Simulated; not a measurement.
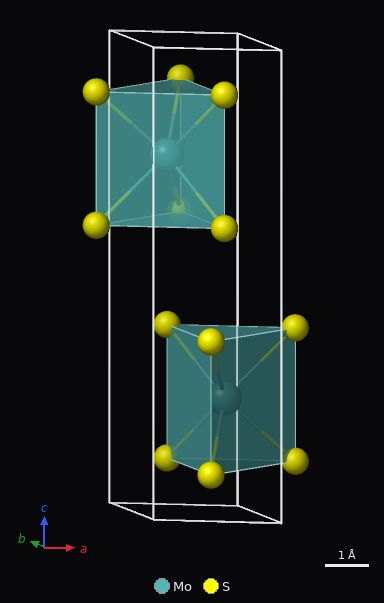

View slightly off an axis, drawn as a polyhedral model. The parallelepiped is the conventional unit cell. Some neighbours outside the box are added.

The composition is MoS₂.

What is the name of this structure type?

2H molybdenite (MoS₂) type.

Which atoms are bonded to Mo?

Six S in a trigonal prismatic arrangement at about 2.4 Å. Some metal-metal contacts may not be counted.

How do the bonded atoms link up through the crystal?

The contacts within bonding distance build MoS2 layers parallel to (001).

Starting structure: a structure listed in the Materials Project. Earlier steps of the study may have refined or changed the cell and positions. It went into a calculation with the program.

At this level of theory the cell isn't at rest (compressed, at 15 GPa), so its distances can differ from those at equilibrium, the more so the softer the solid.

Cost: the run behind this (6 atoms in its input, 2 SCF iterations) needed 7.8 s on one thread of Intel Xeon 6975P-C (Granite Rapids), with a peak memory of 0.48 GiB. The host was shared, so the time is rough. The program was a development build.
